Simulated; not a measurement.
# Run report: Mn₂B, density-of-states calculation (part 2 of 3)

The same run, continued: Mn₂B (Fmm2, 6 atoms in the cell); DFT HISS, scalar-relativistic, plane waves, PAW, spin-polarised; cutoff 420 eV, 6×6×6 k-mesh, Gaussian smearing of 0.05 eV, collinear spins. The structure derives from an entry of the Crystallography Open Database.

Geometry of the input (Å; fractional positions):
```
-2.5782  2.5782  2.1167
2.5782  -2.5782  2.1167
2.5544  2.5544  -2.1167
Mn 0.6623  0.1623  0.8246
Mn 0.1602  0.3392  0.4994
Mn 0.3373  0.8373  0.1746
Mn 0.8392  0.6602  0.4994
B  0.2505  0.2505  0.0010
B  0.7505  0.7505  0.0010
```

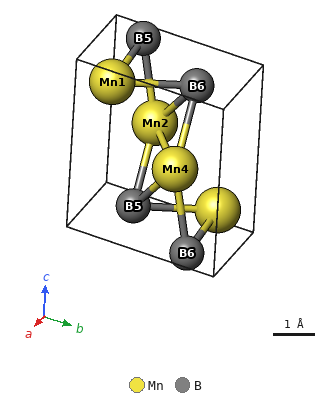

Figure 1. The input geometry (ball-and-stick view of the cell of the calculation, seen slightly off an axis; atoms are numbered from 1 in the order of the input). An atom can appear more than once, as a periodic image.

Output, continued:
```
SCF iter   1: F=—  HF=-15900.935420 eV  |F-HF|=—  |Δ(HF+E_count)|=         —  Δρ=5.97e-2 (↑5.89e-2 ↓5.97e-2)  dr2=1.02e0  dr2_m=1.69e0  M=-0.079 μB ∫|m|=5.659 μB  β_m=0.30  ethr=5.69e-4  ⟨swp⟩=3.9  Hψ=21654  notcnv=0
preconditioner: auto → Kerker (q_TF=auto, 2.806 Å⁻¹)  [metal: Δε(μ)=0.013 eV  Ē_g=11.806 eV  σ=0.050 eV  W_gap=0.15  n_scr=16 (ndim 8)  ℏωp=29.0 eV  f_vac=0.000  D(μ)=1.25/eV (n_scr^D=12)]
spin=Collinear: Kerker preconditioning applied to the charge; magnetization (m = ρ↑ − ρ↓) channel mixes plain (no charge-response kernel on spin).
SCF iter   2: F=—  HF=-15901.838399 eV  |F-HF|=—  |Δ(HF+E_count)|=   9.03e-1  Δρ=5.98e-2 (↑5.97e-2 ↓5.98e-2)  dr2=5.83e-1  dr2_m=1.81e0  M=-0.072 μB ∫|m|=6.283 μB  β_m=0.65  ethr=5.69e-4  ⟨swp⟩=2.3  Hψ=9598  notcnv=0
SCF iter   3: F=—  HF=-15903.221038 eV  |F-HF|=—  |Δ(HF+E_count)|=    1.38e0  Δρ=5.33e-2 (↑5.33e-2 ↓5.33e-2)  dr2=5.30e-1  dr2_m=1.42e0  M=-0.035 μB ∫|m|=7.355 μB  β_m=0.64  ethr=1.21e-4  ⟨swp⟩=4.0  Hψ=14177  notcnv=0
SCF iter   4: F=-15904.387760 eV  HF=-15904.556819 eV  |F-HF|=1.69e-1  |Δ(HF+E_count)|=    1.34e0  Δρ=3.38e-2 (↑3.36e-2 ↓3.38e-2)  dr2=3.92e-1  dr2_m=4.90e-1  M=-0.041 μB ∫|m|=8.408 μB  ethr=1.21e-4  ⟨swp⟩=4.0  Hψ=15250  notcnv=0
SCF 2 stopped early in 4 iterations: F = -15904.387760 eV  dr2 = 3.92e-1
[... from here on the iterations of each SCF are left out, up to the last one ...]
  Residual-converged pass: ⟨swp⟩=5.0  Hψ=14408  notcnv=0  max |occ|·‖R‖ = 6.6e-6 eV (tolerance 6.7e-6 eV)  dr2=3.92e-1  dr2_m=4.90e-1  dr2_onsite=4.17e-1  max |Δocc| = 3.7e-7
hybrid outer 1: dexx = +4.326e0 eV, tail = 4.33e0 eV
Exchange kernel: α = 0.0000 at short range, 0.6000 at middle range (ω = 1.5874, 0.3779 Å⁻¹), several ranges, finite q→0 limit: no correction, no radius, q-mesh 6×6×6, nearest image of the exchange supercell L = 25.12 Å, pair-density grid 18×18×18, without the augmentation charges, whose exchange is taken in its separable form by FFT convolution over the k-point mesh (sized by the pseudopotential files, 24×25×25 at the most), smooth part of the exact exchange by density-matrix convolution
Frozen-core exchange: fock
preconditioner: auto → none  [insulator: Δε(μ)=0.060 eV  Ē_g=12.803 eV  σ=0.050 eV  W_gap=0.60  n_scr=16 (ndim 8)  ℏωp=29.0 eV  f_vac=0.000  D(μ)=0.37/eV (n_scr^D=0)]
SCF 3 stopped early in 9 iterations: F = -15905.056066 eV  dr2 = 6.54e-5
  Residual-converged pass: ⟨swp⟩=4.0  Hψ=11514  notcnv=0  max |occ|·‖R‖ = 6.6e-6 eV (tolerance 6.7e-6 eV)  dr2=6.53e-5  dr2_m=2.06e-5  dr2_onsite=2.08e-5  max |Δocc| = 4.8e-9
hybrid outer 2: dexx = +3.354e-1 eV, tail = 1.59e-3 eV, Δε = 8.31e-1 eV (about 3.83e-2 eV left of the loop's levels), ΔF = 1.33e-1 eV/Å (tail 5.45e-2)
Exchange kernel: α = 0.0000 at short range, 0.6000 at middle range (ω = 1.5874, 0.3779 Å⁻¹), several ranges, finite q→0 limit: no correction, no radius, q-mesh 6×6×6, nearest image of the exchange supercell L = 25.12 Å, pair-density grid 18×18×18, without the augmentation charges, whose exchange is taken in its separable form by FFT convolution over the k-point mesh (sized by the pseudopotential files, 24×25×25 at the most), smooth part of the exact exchange by density-matrix convolution
Frozen-core exchange: fock
preconditioner: auto → Kerker (q_TF=auto, 2.806 Å⁻¹)  [metal: Δε(μ)=0.060 eV  Ē_g=12.968 eV  σ=0.050 eV  W_gap=0.49  n_scr=16 (ndim 8)  ℏωp=29.0 eV  f_vac=0.000  D(μ)=0.67/eV (n_scr^D=0)]
spin=Collinear: Kerker preconditioning applied to the charge; magnetization (m = ρ↑ − ρ↓) channel mixes plain (no charge-response kernel on spin).
SCF 4 stopped early in 9 iterations: F = -15905.053864 eV  dr2 = 2.00e-7
  Residual-converged pass: ⟨swp⟩=3.0  Hψ=9662  notcnv=0  max |occ|·‖R‖ = 6.5e-6 eV (tolerance 6.7e-6 eV)  dr2=1.99e-7  dr2_m=8.09e-8  dr2_onsite=9.66e-8  max |Δocc| = 7.8e-11
hybrid outer 3: dexx = +1.109e-3 eV, tail = 1.41e-5 eV, Δε = 3.62e-2 eV (about 6.83e-3 eV left of the loop's levels), ΔF = 2.29e-2 eV/Å (tail 8.99e-3)
Exchange kernel: α = 0.0000 at short range, 0.6000 at middle range (ω = 1.5874, 0.3779 Å⁻¹), several ranges, finite q→0 limit: no correction, no radius, q-mesh 6×6×6, nearest image of the exchange supercell L = 25.12 Å, pair-density grid 18×18×18, without the augmentation charges, whose exchange is taken in its separable form by FFT convolution over the k-point mesh (sized by the pseudopotential files, 24×25×25 at the most), smooth part of the exact exchange by density-matrix convolution
Frozen-core exchange: fock
preconditioner: auto → Kerker (q_TF=auto, 2.806 Å⁻¹)  [metal: Δε(μ)=0.050 eV  Ē_g=12.965 eV  σ=0.050 eV  W_gap=0.48  n_scr=16 (ndim 8)  ℏωp=29.0 eV  f_vac=0.000  D(μ)=0.81/eV (n_scr^D=0)]
spin=Collinear: Kerker preconditioning applied to the charge; magnetization (m = ρ↑ − ρ↓) channel mixes plain (no charge-response kernel on spin).
SCF 5 converged in 13 iterations: F = -15905.053873 eV  dr2 = 9.69e-11
  Residual-converged pass: ⟨swp⟩=3.1  Hψ=10269  notcnv=0  max |occ|·‖R‖ = 2.6e-7 eV (tolerance 2.7e-7 eV)  dr2=9.82e-11  dr2_m=9.90e-12  dr2_onsite=2.12e-11  max |Δocc| = 2.6e-12
hybrid outer 4: dexx = +1.217e-5 eV, tail = 1.05e-7 eV, Δε = 4.25e-3 eV (about 9.90e-4 eV left of the loop's levels), ΔF = 1.55e-3 eV/Å (tail 1.25e-3)
Exchange kernel: α = 0.0000 at short range, 0.6000 at middle range (ω = 1.5874, 0.3779 Å⁻¹), several ranges, finite q→0 limit: no correction, no radius, q-mesh 6×6×6, nearest image of the exchange supercell L = 25.12 Å, pair-density grid 18×18×18, without the augmentation charges, whose exchange is taken in its separable form by FFT convolution over the k-point mesh (sized by the pseudopotential files, 24×25×25 at the most), smooth part of the exact exchange by density-matrix convolution
Frozen-core exchange: fock
SCF iter   1: F=—  HF=-15905.053873 eV  |F-HF|=—  |Δ(HF+E_count)|=         —  Δρ=1.34e-6 (↑1.34e-6 ↓1.06e-6)  dr2=2.23e-9  dr2_m=3.92e-10  M=-0.027 μB ∫|m|=9.400 μB  β_m=0.30  ethr=1.97e-10  ⟨swp⟩=5.2  Hψ=11629  notcnv=0
preconditioner: auto → Kerker (q_TF=auto, 2.806 Å⁻¹)  [metal: Δε(μ)=0.044 eV  Ē_g=12.966 eV  σ=0.050 eV  W_gap=0.43  n_scr=16 (ndim 8)  ℏωp=29.0 eV  f_vac=0.000  D(μ)=0.85/eV (n_scr^D=0)]
spin=Collinear: Kerker preconditioning applied to the charge; magnetization (m = ρ↑ − ρ↓) channel mixes plain (no charge-response kernel on spin).
SCF iter   2: F=—  HF=-15905.053873 eV  |F-HF|=—  |Δ(HF+E_count)|=   1.76e-9  Δρ=1.38e-6 (↑1.38e-6 ↓1.06e-6)  dr2=7.17e-10  dr2_m=6.41e-10  M=-0.027 μB ∫|m|=9.400 μB  β_m=0.55  ethr=2.32e-12  ⟨swp⟩=3.9  Hψ=9520  notcnv=0  defer=3
SCF iter   3: F=—  HF=-15905.053873 eV  |F-HF|=—  |Δ(HF+E_count)|=   1.30e-9  Δρ=1.05e-6 (↑9.81e-7 ↓1.05e-6)  dr2=4.07e-10  dr2_m=4.41e-10  M=-0.027 μB ∫|m|=9.400 μB  β_m=0.78  ethr=1.47e-12 (applied; sched 1.00e-12)  ⟨swp⟩=3.0  Hψ=8227  notcnv=0
SCF iter   4: F=—  HF=-15905.053873 eV  |F-HF|=—  |Δ(HF+E_count)|=  6.37e-10  Δρ=1.04e-6 (↑1.04e-6 ↓5.56e-7)  dr2=6.93e-10  dr2_m=2.14e-10  M=-0.027 μB ∫|m|=9.400 μB  β_m=0.89  ethr=1.55e-12 (applied; sched 1.00e-12)  ⟨swp⟩=3.0  Hψ=8851  notcnv=0
SCF iter   5: F=—  HF=-15905.053873 eV  |F-HF|=—  |Δ(HF+E_count)|=   1.49e-9  Δρ=5.18e-7 (↑4.80e-7 ↓5.18e-7)  dr2=1.14e-10  dr2_m=1.15e-10  M=-0.028 μB ∫|m|=9.400 μB  β_m=0.94  ethr=1.70e-12 (applied; sched 1.00e-12)  ⟨swp⟩=4.0  Hψ=9789  notcnv=0
SCF iter   6: F=—  HF=-15905.053873 eV  |F-HF|=—  |Δ(HF+E_count)|=  2.31e-10  Δρ=4.58e-7 (↑4.58e-7 ↓3.04e-7)  dr2=1.06e-10  dr2_m=6.49e-11  M=-0.028 μB ∫|m|=9.400 μB  β_m=0.97  ethr=1.32e-12 (applied; sched 1.00e-12)  ⟨swp⟩=2.0  Hψ=7819  notcnv=0
SCF iter   7: F=-15905.053873 eV  HF=-15905.053873 eV  |F-HF|=5.64e-11  |Δ(HF+E_count)|=  7.26e-10  Δρ=3.22e-7 (↑2.84e-7 ↓3.22e-7)  dr2=8.15e-11  dr2_m=3.06e-11  M=-0.028 μB ∫|m|=9.400 μB  ethr=1.58e-12 (applied; sched 1.00e-12)  ⟨swp⟩=3.6  Hψ=8992  notcnv=0
SCF 6 converged in 7 iterations: F = -15905.053873 eV  dr2 = 8.15e-11
  Residual-converged pass: ⟨swp⟩=3.1  Hψ=9839  notcnv=0  max |occ|·‖R‖ = 2.7e-7 eV (tolerance 2.7e-7 eV)  dr2=8.23e-11  dr2_m=3.11e-11  dr2_onsite=4.62e-11  max |Δocc| = 1.6e-12
```

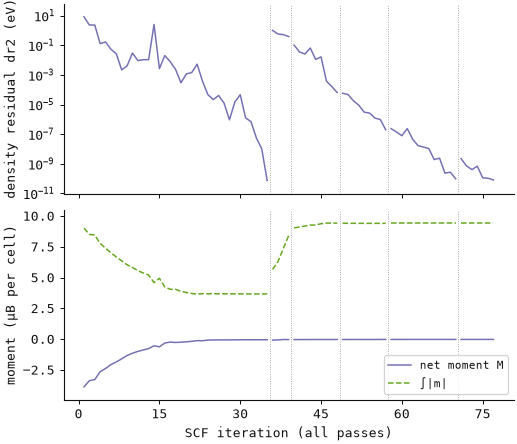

Figure 2. Convergence of the self-consistent field: density residual dr2 and magnetic moment against the SCF iteration. The run starts with a semilocal functional; after that each stretch between dotted lines is one SCF of the hybrid functional between two exact rebuilds of the exchange operator by the outer loop. Early passes are stopped at a loose threshold. The 6 passes take 4 to 35 iterations each, 77 in all. The net moment goes from −3.9 to 0.0 μB per cell.

```
hybrid outer 5: dexx = +2.873e-8 eV, tail = 1.41e-9 eV, Δε = 1.89e-4 eV (about 9.59e-5 eV left of the loop's levels), ΔF = 1.08e-4 eV/Å (tail 7.67e-5)
this state was not tested for a lower state beside it, because the functional holds exact exchange (a hybrid, or Hartree-Fock), whose exchange loop this test does not read (fock_operator); the stability check (scf.self_checks: high) cannot read this state: a pseudopotential is PAW: the check reads norm-conserving sets alone
hybrid SCF converged: 5 outer / 42 inner (+35 warm-up), last move |dexx| = 2.87e-8 eV, tail = 1.41e-9 eV
Magnetization: -0.0275 μB (32.9862 up, 33.0138 down)
Absolute magnetization: 10.1911 μB (∫|ρ↑−ρ↓|, with the PAW one-centre terms)
Spin contamination: 5.8219 ħ² per cell (⟨S²⟩ above its minimum at these occupations)
Per-site moments (μB) at R_I (Å): [(3.445919310034309, 0.9083853720930265), (-0.016461242116955203, 0.9026434150257187), (-3.4404376341606504, 0.9072383873083151), (-0.016461242116955134, 0.9026434150257187), (0.001324968146758838, 0.8731225005112502), (0.0013249681467590473, 0.8731225005112502)]
Free energy (F): -15905.053873 eV
Frozen-core exchange: fock
Harris-Foulkes:  -15905.053873 eV  (|F-HF|=5.64e-11)
Internal energy: -15905.052808 eV  (E = F + TS)
E sigma→0 (E₀):  -15905.053341 eV
Entropy (-TS):   -0.001065 eV (-0.177 meV/atom)
Fermi energy:    18.268392 eV
--- Per-component energies (eV) ---
  E_band       = -897.055728
  E_kinetic    = 1324.483675
  E_local      = -6981.920838  (includes V_loc(G=0)·N_el)
  E_nonlocal   = 979.411956
  E_hartree    = 2926.993333
  E_xc         = -400.906834
  E_vxc        = -520.429907  (∫ρ·V_xc dr)
  E_exx        = -254.660169  (= α·E_x^exact, valence–valence)
  E_paw        = -5221.720923  (= ΣΔE_a)
  E_vpaw       = -1043.266865  (= ΣTr[D̂ρ^β])
  E_aug_tail   = -0.000044  (compensation charges beyond the density's cutoff)
  E_ewald      = -8276.580767
  E_core_change = -0.152198  (= ΣΔE_core)
  E_smearing   = -0.001065  (= −TS)
  E_closure    = -0.000000  (closes the sum)
  Σ components = -15905.053873   (vs F -15905.053873, Δ=-1.82e-12)
--- Forces (eV/Å), atoms counted from 1 ---
  atom   1  Mn     0.15704411     0.15704411     0.00000000
  atom   2  Mn    -0.28347789     0.35174962     0.00000000
  atom   3  Mn    -0.14126813    -0.14126813    -0.00000000
  atom   4  Mn     0.35174962    -0.28347789     0.00000000
  atom   5  B     -0.04202321    -0.04202321     0.00000000
  atom   6  B     -0.04202321    -0.04202321    -0.00000000
  max |Σ_I F_I| component: 1.29e-6 eV/Å
--- Stress (GPa, compression-positive) ---
       13.235981      -5.036730       0.000000
       -5.036730      13.235981      -0.000000
        0.000000      -0.000000      12.656894
  P = ⅓ Tr σ = 13.0430 GPa (130.430 kbar)
--- Band table (eV; the first three rows and the last of 92) ---
  k-point 0 ↑: bands = ["-68.9797", "-66.1996", "-66.0661", "-64.6768", "-37.0058", "-37.0031", "-36.9336", "-34.1308", "-33.8611", "-33.8087", "-33.7975", "-33.5166", "-33.4900", "-31.9838", "-31.9000", "-31.8958", "3.6820", "10.0696", "11.4390", "11.7231", "11.9096", "12.2808", "12.9408", "13.1082", "14.0986", "14.5080", "15.2236", "15.2240", "15.6063", "15.7689", "15.7797", "15.8222", "17.3912", "20.5879", "21.0279", "21.7789", "21.9441", "22.4878", "22.9415", "23.2330", "23.4114", "23.9755", "25.5658", "25.8933", "26.3736", "29.0138", "29.7749", "29.9665", "30.2128", "31.7876", "33.3229", "33.4290"]
  k-point 1 ↑: bands = ["-68.9794", "-66.1997", "-66.0661", "-64.6774", "-37.0037", "-37.0028", "-36.9348", "-34.1307", "-33.8612", "-33.8088", "-33.7961", "-33.5173", "-33.4903", "-31.9840", "-31.9006", "-31.8986", "4.0058", "10.1753", "11.0781", "11.5328", "12.0314", "12.1991", "12.9584", "13.0065", "14.0402", "14.2783", "14.8615", "15.0749", "15.3454", "15.9978", "16.2185", "16.3342", "17.3235", "20.5141", "20.7099", "21.2453", "22.3048", "22.3184", "22.7156", "23.2105", "23.5122", "23.6026", "25.5342", "26.6588", "27.2354", "28.8428", "30.1309", "30.7251", "31.2502", "31.6205", "31.9932", "32.1766"]
  k-point 2 ↑: bands = ["-68.9789", "-66.1998", "-66.0663", "-64.6784", "-37.0022", "-36.9992", "-36.9372", "-34.1302", "-33.8623", "-33.8089", "-33.7932", "-33.5187", "-33.4910", "-31.9843", "-31.9094", "-31.8958", "4.8208", "10.0808", "10.4129", "11.3255", "11.9529", "12.3270", "12.4935", "12.7907", "13.8755", "14.5283", "14.6589", "14.7436", "15.5027", "15.9887", "16.6263", "16.9466", "17.1826", "20.0173", "20.6615", "21.1120", "21.7987", "22.0381", "22.5445", "23.1158", "23.1332", "24.1068", "25.4775", "27.5093", "27.9071", "29.1449", "30.7600", "31.4587", "31.4670", "31.7671", "32.3145", "32.8179"]
  k-point 45 ↓: bands = ["-68.9735", "-66.1553", "-66.1526", "-64.6801", "-37.0012", "-36.9918", "-36.9359", "-34.0727", "-33.9104", "-33.8739", "-33.8234", "-33.6427", "-33.4361", "-31.9805", "-31.9095", "-31.8938", "6.6471", "9.5752", "10.4030", "10.4996", "12.0050", "12.0885", "12.6263", "12.8590", "13.6213", "13.8988", "14.6644", "14.6652", "15.7058", "15.8594", "16.3089", "16.7022", "17.9323", "18.3913", "19.6413", "21.1165", "21.6185", "21.6299", "21.9736", "22.2423", "22.6829", "23.2281", "27.3882", "27.4178", "28.8279", "31.2663", "31.6148", "31.9331", "33.1320", "33.5127", "33.8024", "33.9848"]
--- Löwdin populations: 6 sites ---
  site symbol       q [e]    m [muB]
     0     Mn     14.1620     3.8217
     1     Mn     14.5384    -0.0187
     2     Mn     14.1626    -3.8166
     3     Mn     14.5384    -0.0187
     4      B      3.9594     0.0022
     5      B      3.9594     0.0022
  spilling = 0.010300 (of n_electrons = 66.000000)
```

File populations.tsv:
```
# site	symbol	l	j	q_up	q_dn
# orbitals = lowdin
# n_electrons = 66.000000
# spilling = 0.010300
0	Mn	0_3S	-	0.998133	0.998376
0	Mn	0_4S	-	0.325436	0.271799
0	Mn	1_3P	-	2.995970	2.996047
0	Mn	2_3D	-	4.672317	0.903898
1	Mn	0_3S	-	0.998233	0.998234
1	Mn	0_4S	-	0.293998	0.294016
1	Mn	1_3P	-	2.995724	2.995714
1	Mn	2_3D	-	2.971862	2.990588
2	Mn	0_3S	-	0.998366	0.998122
2	Mn	0_4S	-	0.271776	0.323995
2	Mn	1_3P	-	2.996041	2.995948
2	Mn	2_3D	-	0.906808	4.671548
3	Mn	0_3S	-	0.998233	0.998234
3	Mn	0_4S	-	0.293998	0.294016
3	Mn	1_3P	-	2.995724	2.995714
3	Mn	2_3D	-	2.971862	2.990588
4	B	0_2S	-	0.530986	0.530495
4	B	1_2P	-	1.449856	1.448098
5	B	0_2S	-	0.530986	0.530495
5	B	1_2P	-	1.449856	1.448098
```

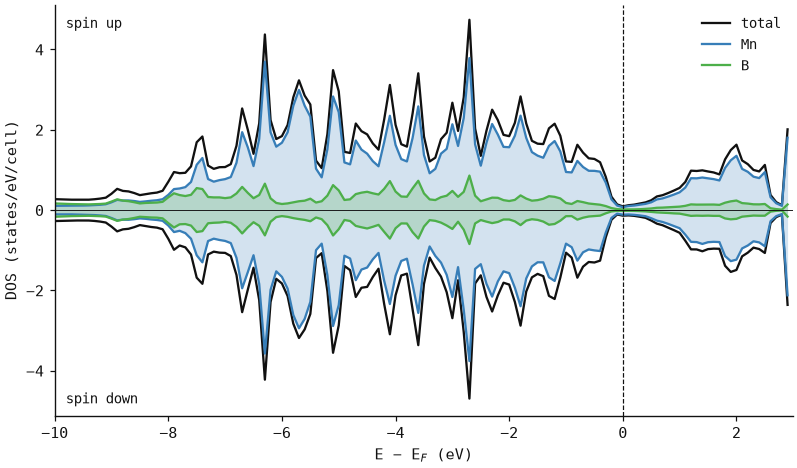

Figure 3. Density of states (projected on Löwdin-orthogonalised atomic shells), with energies from the Fermi level.

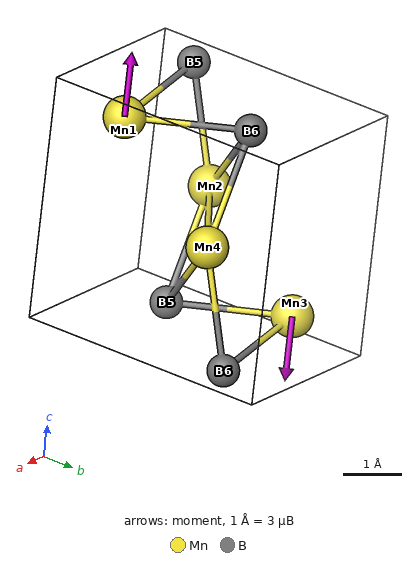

Figure 4. Magnetic moments of the sites as pink arrows (ball-and-stick view of the cell of the calculation, seen slightly off an axis; atoms are numbered from 1 in the order of the input); small moments hardly show. The run is collinear, so the axis drawn is arbitrary. Site moments: Mn1 (3.45 μB); Mn3 (−3.44 μB). They are counted near the atoms and needn't add up to the moment of the cell.

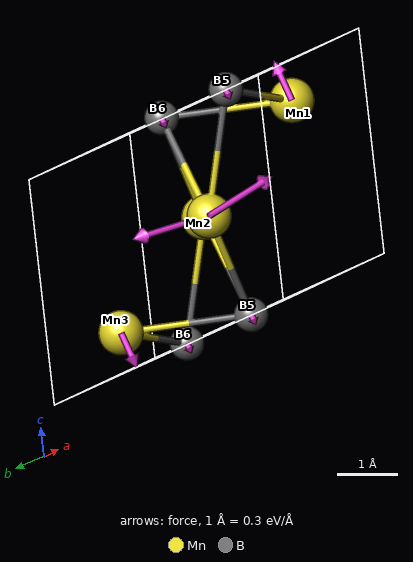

Figure 5. Forces on the atoms as pink arrows (ball-and-stick view of the cell of the calculation, seen at an oblique angle; atoms are numbered from 1 in the order of the input). The largest act on Mn2, Mn4 (0.45 eV/Å); Mn1 (0.22 eV/Å); Mn3 (0.20 eV/Å). The geometry is not a stationary point of this energy.

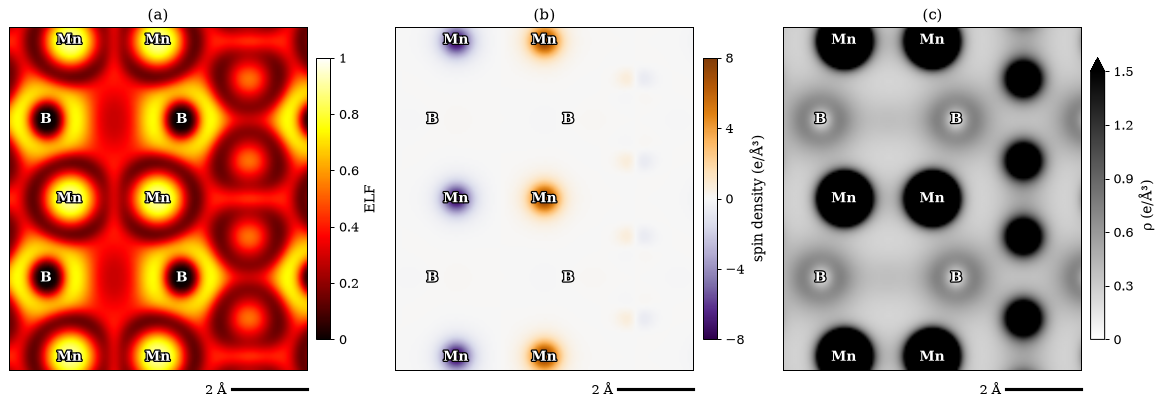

Figure 6. (a) ELF; (b) spin density (up minus down); (c) valence pseudo-density on the (110) plane of the conventional cell of the magnetic structure. Mn–B (2.20 Å): the density is about 0.45 e/Å³ at the midpoint; the ELF is about 0.25 at the midpoint. Mn–Mn (2.35 Å): ρ is about 0.43 e/Å³ halfway; the ELF is about 0.30 at the midpoint; no localised pair between them. Away from the nuclei the density in this plane falls to 0.25 e/Å³ at its lowest. The strong features right at Mn lie inside the PAW spheres (semicore, d or f shells) and say nothing about bonding. The cell of the calculation (6 atoms) carries 0.0 μB net. In a PAW calculation such maps are meaningful between the atoms, not at the nuclei.

Timing: the HISS single point behind this (6 atoms in its input) took 8.4 min of wall time on 4 threads of Arm Neoverse N1, with a peak memory of 3.4 GiB. Command: `dft run input.yaml --threads 4 --pin off --max-ram 8192MiB --backend cpu --events-out ev --progress --plain --runs-dir out`. The host was shared with other jobs. The program was a development build.
